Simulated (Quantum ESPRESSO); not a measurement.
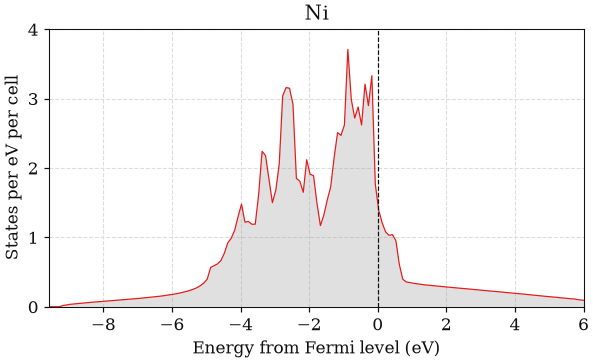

Density of states. Energies are counted from the Fermi level.

System: bcc Ni, space group Im-3m, 1 atom in the primitive cell.

```
Ni
1.0
    -1.38372    1.38372    1.38372
     1.38372   -1.38372    1.38372
     1.38372    1.38372   -1.38372
Ni
1
Cartesian
  0.0000 0.0000 0.0000
```

Method: WC, GBRV 1.5 PBE, non-collinear spin, ferromagnetic start, no spin-orbit coupling, 13×13×13 k mesh in the self-consistent step, 612 eV cutoff, Methfessel-Paxton smearing of 0.2 eV (Quantum ESPRESSO).

What is the density of states at the Fermi level?

It is a metal. The density of states is about 1.6 per eV and cell at the Fermi level (mean within 0.1 eV) and changes fast nearby: within 0.3 eV it runs from 1 to 3.3 per eV and cell.

The density of states was taken with the optimised tetrahedron method. The potentials were made for another functional. The magnetic state is the one that this start led to; another may lie lower. The run is magnetic, so time reversal doesn't pair the spinor levels. This isn't the form of Ni at room conditions, which is fcc.

Run time: the Quantum ESPRESSO run behind this needed 3 min (wall time) on one thread of Arm Neoverse V1. The host was shared with other jobs. The version of Quantum ESPRESSO was 7.5.
